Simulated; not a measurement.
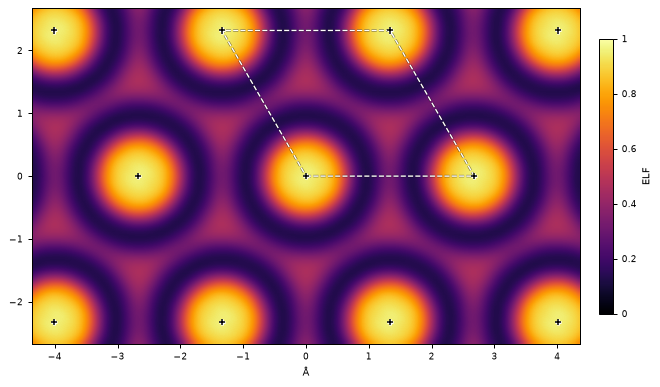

The electron localisation function on a plane through atoms (crosses mark nuclei in the plane).

Theory: DFT PBE+D3(BJ), scalar-relativistic, plane waves, PAW.

Candidates:
A. Al, a = 2.81 Å, b = 2.81 Å, c = 9.24 Å, α = 90.00°, β = 90.00°, γ = 120.00°. Space group P6₃/mmc; a cell that goes back to a database of computed crystals (as listed there, or changed since), not necessarily the ambient phase.
B. Cr, a = 2.68 Å, b = 2.68 Å, c = 7.47 Å, α = 90.00°, β = 90.00°, γ = 120.00°. Space group P6₃/mmc; a cell that goes back to a database of computed crystals (as listed there, or changed since), not necessarily the ambient phase; computed without spin polarisation.

Which system is this?

Candidate B: Cr on the (001) plane of the conventional cell, which holds Cr. Cr–Cr (2.68 Å): the ELF is about 0.30 at the midpoint.

Run times: of two timed runs behind this (PBE+D3(BJ) cell relaxation; inputs of 4 atoms), the shorter took 39 s of wall time and the longer 75 s, on one thread of Arm Neoverse V2. The hosts were shared, so the times are rough. The program was a development build.
